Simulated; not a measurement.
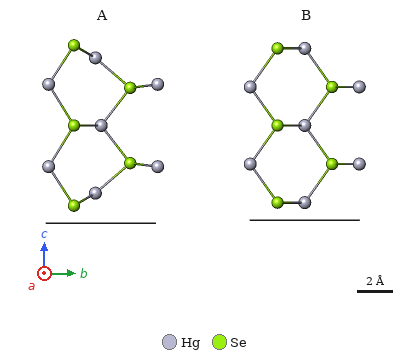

Two geometries of a slab of composition HgSe (cut from the F-43m phase), drawn at one scale. One is the start of a relaxation, the other its converged end. Style: ball-and-stick. Shown: the cell of the calculation, outlined in the plane, without the vacuum, along the a axis.

Computed with an electronic-structure code, DFT PBE, scalar-relativistic, plane waves, PAW. Settings: plane-wave cutoff 420 eV; k-point mesh 8 × 6 × 1; occupations gaussian; smearing width 0.1 eV; no spin polarisation; dipole correction; atoms relaxed in a fixed cell; force threshold 0.02 eV/Å; at most 60 steps.

Which one is relaxed?

Structure A is the relaxed one. The slab is the (1 1 0) face of HgSe. The largest moves relative to the layer's centre, 0.63 Å, are those of Hg atoms. By element the largest moves are Hg 0.63 Å, Se 0.18 Å. The lattice vectors keep their values. Some distances before and after: Hg–Se 2.711 → 2.634 Å, Hg–Se 2.711 → 2.774 Å, Hg–Se 2.711 → 2.670 Å, Hg–Se 2.711 → 2.728 Å. Bond angles that change, for instance: Hg–Se–Hg 109.5° → 91.4°, Hg–Se–Hg 109.5° → 93.1°, Se–Hg–Se 109.5° → 122.2°. After 5 geometry steps the energy has fallen by 0.896 eV per cell of the calculation. The largest force component goes from 0.91 to 0.015 eV/Å. Cost: 5 min on 4 threads of Arm Neoverse V1, with other jobs on the host, peak memory 2.2 GiB.
